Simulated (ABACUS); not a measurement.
## Energy of Ba₂HN along an even scaling of the cell

System: Ba₂HN (R-3m, 4 atoms in the cell).
Method: Kohn-Sham DFT of a periodic cell, PBE, PseudoDojo NC SR 0.4.1 PBE standard, no spin polarisation (ABACUS 3.10.1).

The 7 runs differ only in the geometry, by an even scaling of the cell at fixed fractional positions. The structure derives from an entry of the Crystallography Open Database.

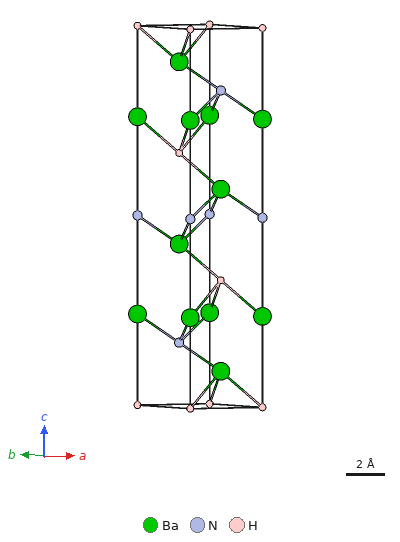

Figure 1. The structure of run 4 (ball-and-stick view of the cell 3 times as large as that of the calculation, set on its symmetry axes, seen at an oblique angle).

**Input file of run 4**
```
INPUT_PARAMETERS
suffix              Ba2HN
calculation         scf
basis_type          pw
pseudo_dir          ./
symmetry            1
dft_functional      pbe
ecutwfc             84
pseudo_rcut         10
nspin               1
nbands              17
ks_solver           dav
smearing_method     fd
smearing_sigma      0.00367493
scf_thr             1e-08
scf_nmax            100
mixing_type         broyden
mixing_beta         0.7
cal_force           1
cal_stress          1
kpar                4
```

**File STRU of run 4**
```
ATOMIC_SPECIES
Ba 137.3270 Ba.upf
N 14.0070 N.upf
H 1.0080 H.upf

LATTICE_CONSTANT
1.8897261246

LATTICE_VECTORS
2.0130000000 1.1622060919 6.8310000000
-2.0130000000 1.1622060919 6.8310000000
0.0000000000 -2.3244121838 6.8310000000

ATOMIC_POSITIONS
Direct

Ba
0.0
2
0.7599600000 0.7599600000 0.7599600000 1 1 1
0.2400400000 0.2400400000 0.2400400000 1 1 1

N
0.0
1
0.5000000000 0.5000000000 0.5000000000 1 1 1

H
0.0
1
0.0000000000 0.0000000000 0.0000000000 1 1 1
```

**File KPT of run 4**
```
K_POINTS
0
Gamma
8 8 8 0 0 0
```

Command:
```bash
OMP_NUM_THREADS=1 mpirun -np 4 abacus > log
```

Run 6 differs from it as follows:
```diff
-2.0130000000 1.1622060919 6.8310000000
--2.0130000000 1.1622060919 6.8310000000
-0.0000000000 -2.3244121838 6.8310000000
+2.0394898799 1.1775000312 6.9208918875
+-2.0394898799 1.1775000312 6.9208918875
+0.0000000000 -2.3550000624 6.9208918875
```

**Results, with one run withheld**

```csv
run,volume per atom (Å³),"free energy per atom, from the lowest run given (meV)",pressure (GPa),gap on the mesh (eV)
1,22.534,21.78,4.08,0.92
2,23.013,11.45,2.85,0.97
3,23.492,4.59,1.75,1.01
4,23.972,0.88,0.75,1.05
5,24.451,0.00,−0.15,1.09
6,24.931,?,?,?
7,25.410,5.68,−1.70,1.15
```

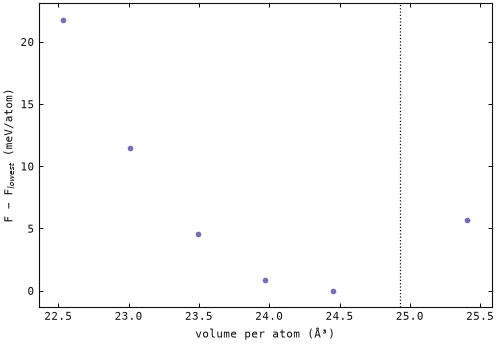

Figure 2. Free energy per atom of the runs given; the dotted line marks run 6.

What should run 6 give?

A cubic polynomial in V^(−2/3) (the Birch–Murnaghan form), fitted to the 6 runs given, misses them by under 0.01 meV per atom. With x = V^(−2/3) − 0.12092 Å⁻², it reads F = 1.9902 + 2085.9 x + 5.3725e+05 x² + 4.4908e+05 x³ (meV per atom). At run 6 it gives 1.69 meV per atom, and the run itself gives 1.69. The slope of the fit gives a pressure −dF/dV of −0.96 GPa there, and the run prints −0.97 GPa. The fit has its minimum at 24.368 Å³ per atom, where V d²F/dV² gives 44.2 GPa. Cell shape and fractional positions are held, so this is the stiffness under even scaling; the relaxed bulk modulus wasn't computed. The gap on the mesh goes, without turning, from 0.92 eV in run 1 to 1.15 eV in run 7; run 6 has 1.12 eV. These are gaps of this functional on this mesh, which can miss the band edges; they aren't the measured gap.

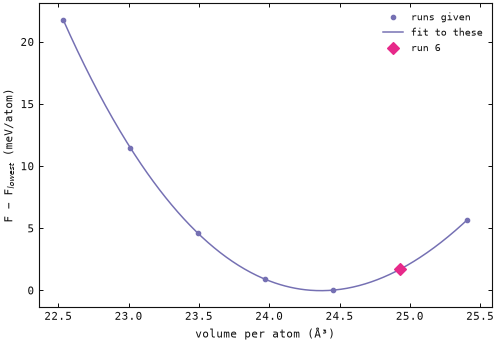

Figure 3. The fit and the withheld run.

**Some lines of the output (run 6)**
```
[...]
 E_Fermi        0.5489066613         7.4682582633
 E_Fermi        0.5634606707         7.6662757205
 E_Fermi        0.5999823002         8.1631779814
 E_Fermi        0.5982786461         8.1399985785
 E_Fermi        0.5911573589         8.0431084962
 E_Fermi        0.5924617129         8.0608551424
 E_Fermi        0.5928455137         8.0660770205
 E_Fermi        0.5927944225         8.0653818891
 E_KS(sigma->0) -134.4173673796      -1828.8421065220
 E_Fermi        0.5928090924         8.0655814835
 final etot is -1828.842107 eV
 EFERMI = 8.0655814835 eV
 TOTAL-PRESSURE: -9.651714 KBAR
 !FINAL_ETOT_IS -1828.8421070309382230 eV
```

Run times: 7 timed runs behind this (PBE equation of state; inputs of 4 atoms) took 1.9 to 2.6 min of wall time each (median 2.5 min), on 4 MPI ranks of Intel Xeon Platinum 8488C (Sapphire Rapids). The hosts were shared with other jobs.
